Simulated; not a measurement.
## TiTeSe (space group P3m1, No. 156): the states at the Fermi level

Input

```yaml
crystal:
  lattice:
    - [3.68512791, 0.0, 0.0]
    - [-1.84256396, 3.19141439, 0.0]
    - [0.0, 0.0, 6.6347506]
  atoms:
    - { symbol: Ti, position: [0.0, 0.0, 0.97871539] }
    - { symbol: Te, position: [0.66666667, 0.33333333, 0.25166794] }
    - { symbol: Se, position: [0.33333333, 0.66666667, 0.76961768] }
basis:
  ecutwfc: 420
kpoints:
  mp_grid: { grid: [12, 12, 6] }
hamiltonian:
  xc: pbe
  pseudopotentials: { kind: paw }
scf:
  occupations: { method: gaussian, width: 0.05 }
output:
  forces: true
  eigenvalues: true
  eigenstates:
    nscf_kmesh: { grid: [24, 24, 12] }
    top_band: c6
    de_dk: true
    localisation: true
  stress: true
checkpoint:
  write: ck
  compress: false
  write_wavefunctions: false
  write_every: 100000
```

Command:

```sh
dft run input.yaml --threads 1 --pin off --max-ram 3072MiB --backend cpu --events-out ev --progress --plain --runs-dir out
```

Computed with an electronic-structure code, DFT PBE, scalar-relativistic, plane waves, PAW; levels and slopes on a dense k mesh at the converged density. No spin polarisation. Mesh 24×24×12, interpolated with the band slopes. Unrelaxed database geometry. The cell comes from a database of computed structures, not from a measurement.

## 1. The sheets

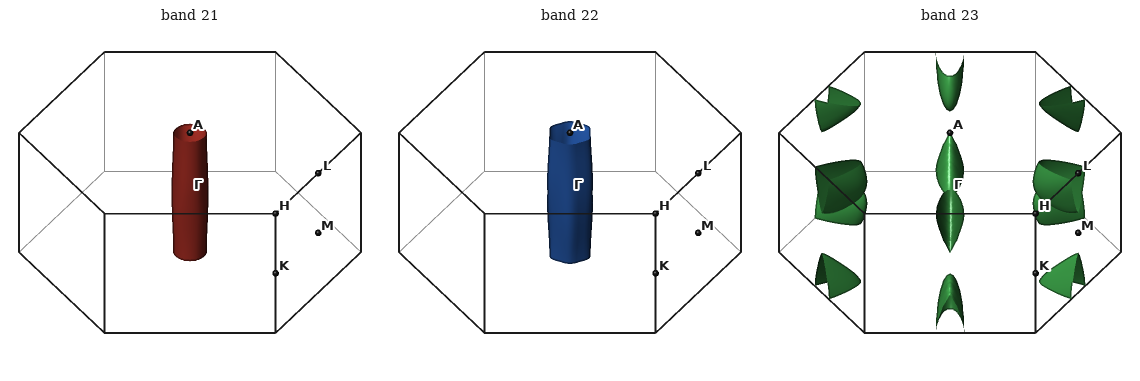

Fermi surface of this crystal. Each panel holds one band. The brighter face of a sheet looks towards empty states.

Summarise the topology of this Fermi surface.

Answer. Three bands cross the Fermi level; this is a quasi-two-dimensional metal.

Band 21: one open hole tube parallel to Γ–A.
Band 22: one open hole tube parallel to Γ–A.
Band 23: three electron pockets centred at L (each 1.1 % of the zone).
A pocket cut by a face of the zone is counted once with the part on the opposite face.
The shape of the surface of band 23 changes its kind within 0.05 eV of this level, so small parts may appear, vanish, join or separate.

What does the calculation give for N(E_F) and the Drude plasma frequency?

Answer. The density of states at the Fermi level is 1.3 states/eV per primitive cell. The intraband plasma frequencies along the cartesian axes x, y and z of the cell as given are 2.5, 2.5 and 0.66 eV.

## 2. Weight on the atoms

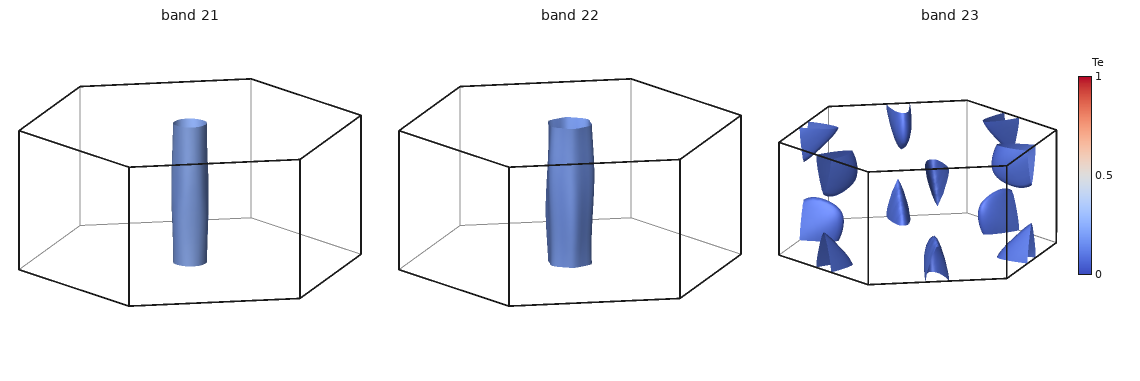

Fermi surface of this crystal, coloured by the weight of the states on Te (Voronoi cells).

On which elements do the states at the Fermi level lie?

Answer. Band 21: Ti (60 %), Te (26 %) and Se (14 %). Band 22: Ti (67 %), Te (21 %) and Se (11 %). Band 23: Ti (72 %), Se (18 %) and Te (9 %).

## 3. Speeds

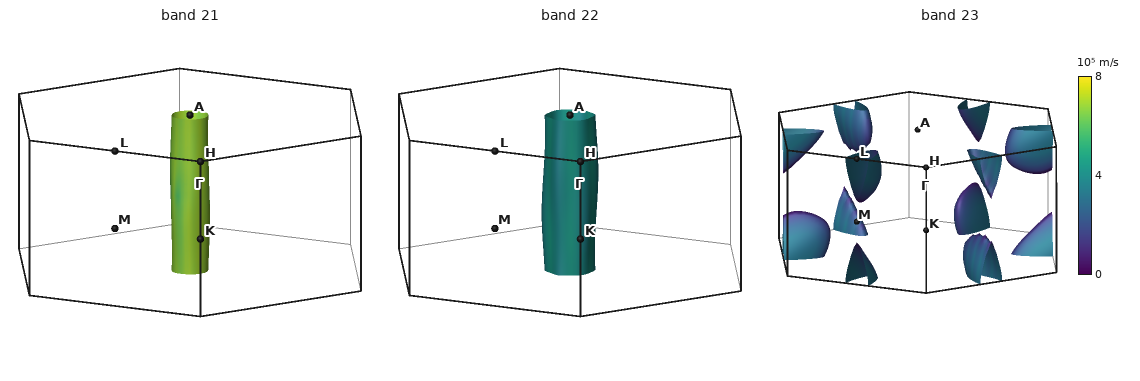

Fermi surface of this crystal, coloured by the Fermi speed.

How fast are the electrons on each sheet?

Answer. Band 21: 6.1 to 7.3 × 10⁵ m/s over most of the sheet, 6.9 × 10⁵ m/s on average over states. Band 22: 3.5 to 4.5 × 10⁵ m/s over most of the sheet, 4.1 × 10⁵ m/s on average over states. Band 23: 1.2 to 3.3 × 10⁵ m/s over most of the sheet, 2.2 × 10⁵ m/s on average over states.

Which of these bands adds most to the density of states at the Fermi level?

Answer. Band 23, with 0.99 of 1.3 states/eV per cell.

## 4. Cuts and bands

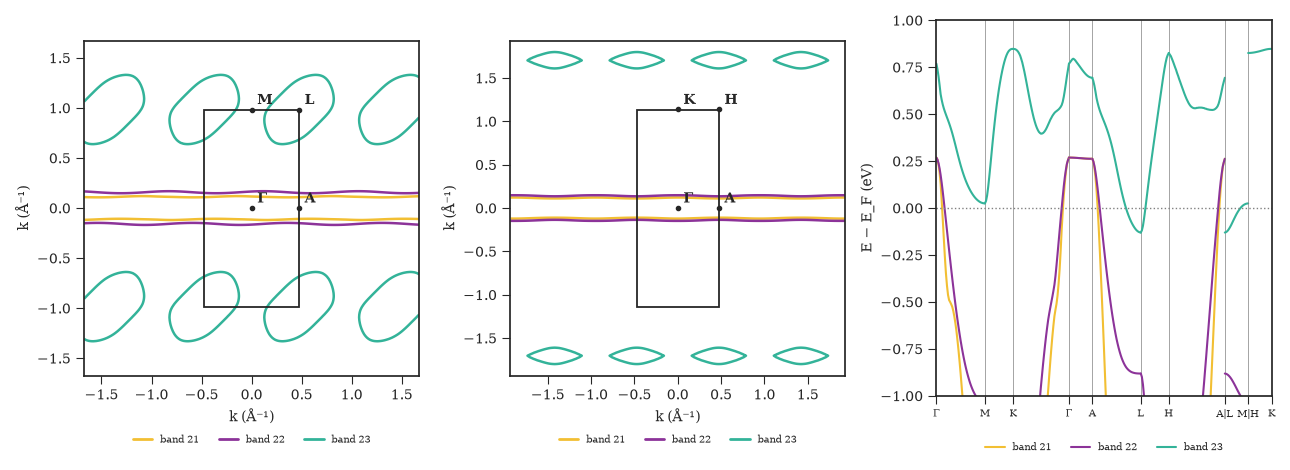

This crystal: cuts through the Fermi surface in the plane through Γ, A and M and the plane through Γ, A and K, and the bands that cross the Fermi level.

Give each band's level at the labelled points, in eV from the Fermi level.

Answer.
| band | Γ | A | K | H | M | L |
| --- | --- | --- | --- | --- | --- | --- |
| band 21 | +0.27 | +0.26 | below | below | below | below |
| band 22 | +0.27 | +0.26 | below | below | below | −0.88 |
| band 23 | +0.77 | +0.69 | +0.85 | +0.83 | +0.03 | −0.13 |

Negative values are filled states; "above" and "below" lie outside the plotted window.

Spin-orbit coupling is left out; with Te and Se it can split, shift or remove sheets. A magnetic state wasn't tried and may lie lower. Necks and pockets thinner than about two mesh steps aren't resolved, so separate pockets may in truth be joined.

Cost: 3.9 min on 1 thread of Arm Neoverse N1 (shared host), peak memory 0.87 GiB.
